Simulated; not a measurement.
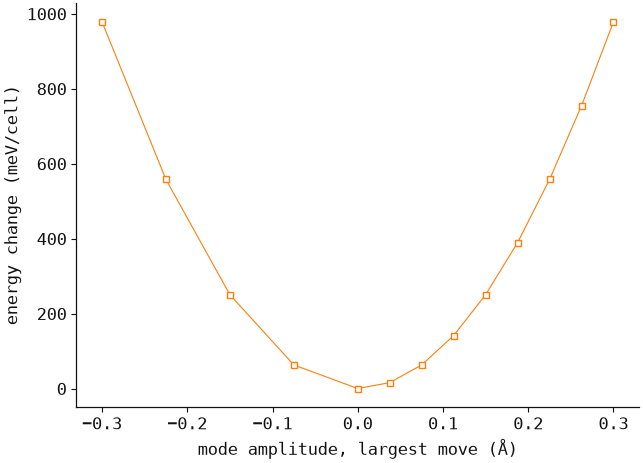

The plot gives the computed energy change against mode amplitude for Al₃GaN₄, space group P-43m (No. 215).

Structure:
```xyz
8
Lattice="4.4012 0.0000 0.0000 0.0000 4.4012 0.0000 0.0000 0.0000 4.4012" Properties=species:S:1:pos:R:3 pbc="T T T"
Al    2.2006    2.2006    0.0000
Al    2.2006    0.0000    2.2006
Al    0.0000    2.2006    2.2006
Ga    0.0000    0.0000    0.0000
N     3.2765    3.2765    1.1247
N     3.2765    1.1247    3.2765
N     1.1247    3.2765    3.2765
N     1.1247    1.1247    1.1247
```

Displacement pattern for amplitude 1 (x, y, z for each atom, in the order of the cell):
```json
{"atom": "Al1", "x": "0.00", "y": "-0.29", "z": "0.00"}
{"atom": "Al2", "x": "0.00", "y": "-1.00", "z": "0.00"}
{"atom": "Al3", "x": "0.00", "y": "-0.29", "z": "0.00"}
{"atom": "Ga4", "x": "0.00", "y": "0.85", "z": "0.00"}
{"atom": "N5", "x": "0.27", "y": "-0.29", "z": "-0.27"}
{"atom": "N6", "x": "-0.27", "y": "-0.29", "z": "-0.27"}
{"atom": "N7", "x": "-0.27", "y": "-0.29", "z": "0.27"}
{"atom": "N8", "x": "0.27", "y": "-0.29", "z": "0.27"}
```

Method: a normal mode of the cell frozen into a crystal at growing amplitude, by plane-wave density functional theory with PAW datasets, free energies less that of the undisturbed cell, pressure positive in compression; scalar-relativistic. Level: r2SCAN, no spin polarisation.

- wave cutoff: 500 eV
- k mesh: 6×6×6
- occupations: Gaussian
- smearing width: 0.05 eV
- k shift: (0, 0, 0) (mesh steps)
- start: relaxed

The points at mode amplitude −0.225, −0.075, 0.15 and 0.3 follow from computed ones by symmetry.

From this curve and the settings, what does the calculation give for the force along the mode, pressure and gap on the k mesh at the same points?

The force along the mode falls from 6.3 eV/Å at mode amplitude −0.3000 Å to −6.3 eV/Å at 0.3000 Å, and changes sign near 0.000 Å. The pressure goes from −0.232 GPa at mode amplitude −0.3000 Å to −0.232 GPa at 0.3000 Å, not monotonically, with a high of 0.000 GPa at 0.0000 Å. The gap on the k mesh stays open and runs from 3.384 eV at mode amplitude −0.3000 Å to 3.384 eV at 0.3000 Å, with its largest value, 4.007 eV, at 0.0000 Å.

| mode amplitude, largest move (Å) | force along the mode (eV/Å) | pressure (GPa) | gap on the k mesh (eV) |
| --- | --- | --- | --- |
| −0.3000 | 6.3 | −0.232 | 3.384 |
| −0.2250 | 4.9 | −0.133 | 3.587 |
| −0.1500 | 3.3 | −0.060 | 3.763 |
| −0.0750 | 1.7 | −0.015 | 3.905 |
| 0.0000 | 0.0 | 0.000 | 4.007 |
| 0.0375 | −0.8 | −0.004 | 3.961 |
| 0.0750 | −1.7 | −0.015 | 3.905 |
| 0.1125 | −2.5 | −0.034 | 3.838 |
| 0.1500 | −3.3 | −0.060 | 3.763 |
| 0.1875 | −4.1 | −0.093 | 3.679 |
| 0.2250 | −4.9 | −0.133 | 3.587 |
| 0.2625 | −5.6 | −0.180 | 3.489 |
| 0.3000 | −6.3 | −0.232 | 3.384 |

Timing: 9 of the runs behind this (r2SCAN single point; inputs of 8 atoms) took 11 to 22 s of wall time each (median 17 s), on 2 threads of Arm Neoverse V1 or Intel Xeon Platinum 8259CL (Skylake/Cascade Lake). Launch command: `dft run input.yaml --threads 2 --pin off --max-ram 5120MiB --backend cpu --events-out ev --progress --plain --runs-dir out`. The hosts were shared with other jobs. The program was a development build.
